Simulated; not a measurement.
# Cu2WS4: what the fields show

```
Cu W S
1.0
     5.38499    0.00000    0.00000
     0.00000    5.38499    0.00000
     0.00000    0.00000    5.18148
Cu W S
2 1 4
Direct
  0.00000 0.50000 0.00000
  0.50000 0.00000 0.00000
  0.00000 0.00000 0.00000
  0.23942 0.76058 0.24887
  0.76058 0.76058 0.75113
  0.23942 0.23942 0.75113
  0.76058 0.23942 0.24887
```

Space group P-42m; a structure from a database of computed crystals, not necessarily the ambient phase; started from the database structure prototype, which need not be the ambient phase; computed pressure about 3 GPa in this cell.

Theory: DFT, PBE with spin-orbit coupling, plane waves, PAW.

Core electrons are frozen (PAW), and the valence fields are smoothed inside the atomic spheres.

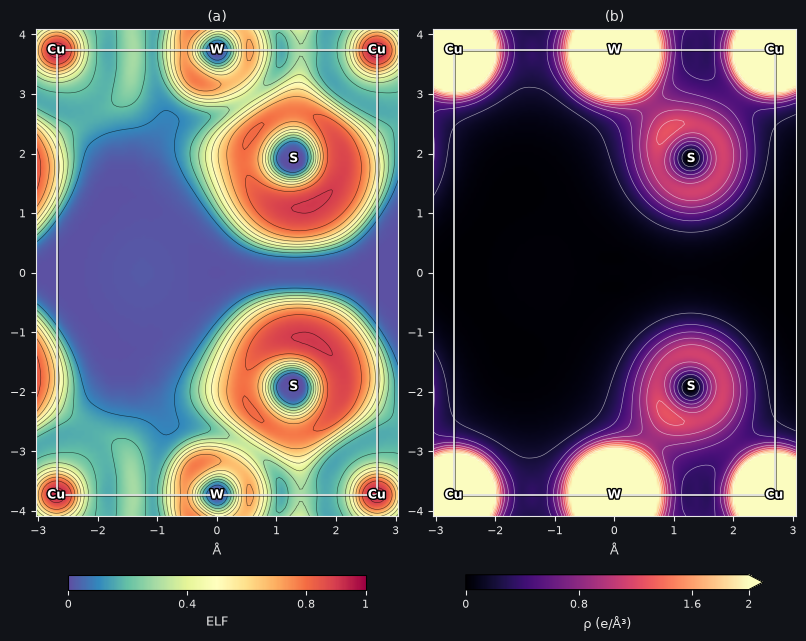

Figure 1. (a) electron localisation function; (b) valence charge density (pseudo) on the (011) plane of the conventional cell.

### What do the fields say about this system?

The plane passes through Cu, W and S nuclei. W–S (2.23 Å): the density is about 0.88 e/Å³ at the midpoint; the ELF peaks at about 0.80 in the valence shell of S, 0.8 Å from its nucleus, and is about 0.50 at the midpoint. Cu–S (2.30 Å): ρ is about 0.53 e/Å³ halfway; the ELF peaks at about 0.80 in the valence shell of S, 0.8 Å from its nucleus, and is about 0.40 at the midpoint. Cu–W (2.69 Å): the density is about 0.35 e/Å³ at the midpoint; the ELF is about 0.30 at the midpoint; no localised pair shows between them. Between the atoms the lowest density in this plane is 0.01 e/Å³. The features right at Cu and W lie inside the PAW spheres, where the map follows smoothed inner orbitals and isn't to be read closely.

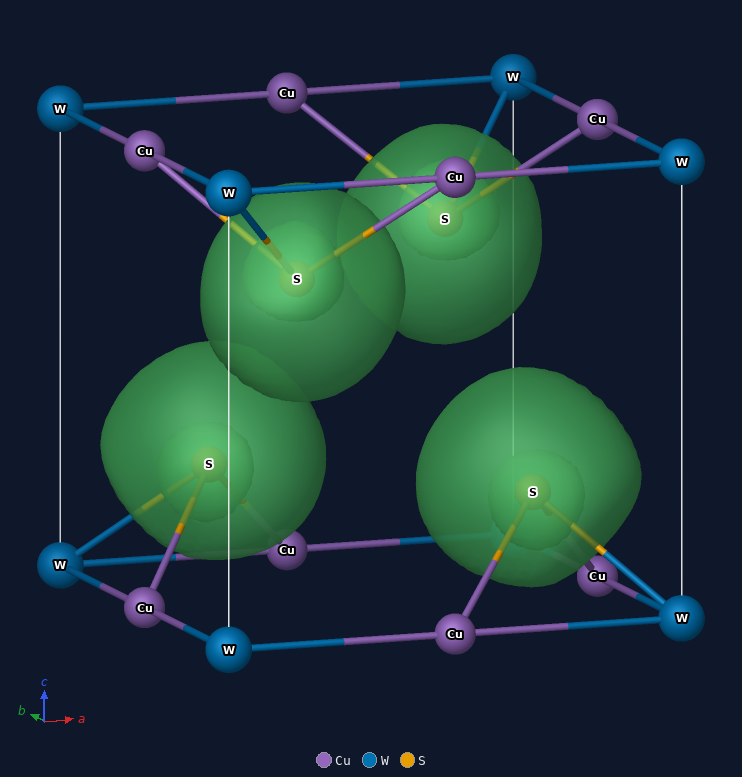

Figure 2. Isosurface of the ELF at 0.7 (green), seen slightly off an axis. Core shells and regions of very low density are left out. Sticks mark near contacts.

### Describe the localisation domains.

The surface consists of four regions wrapped around S (the valence shell of each), counted in one cell of 7 atoms. Regions shared between cells count once.

### Metal or insulator at this level of theory?

It is gapped, with a Kohn–Sham gap of 1.3 eV on the k-point mesh, an upper bound to the gap of this method.

Time and hardware: the run behind this (7 atoms in its input) took 39 s (wall time) on 4 threads of Intel Xeon 6975P-C (Granite Rapids), with a peak memory of 1.8 GiB. Command: `dft run input.yaml --threads 4 --pin off --max-ram 5529MiB --backend cpu --events-out ev --progress --plain --runs-dir out`. The host was shared with other jobs. The program was a development build.
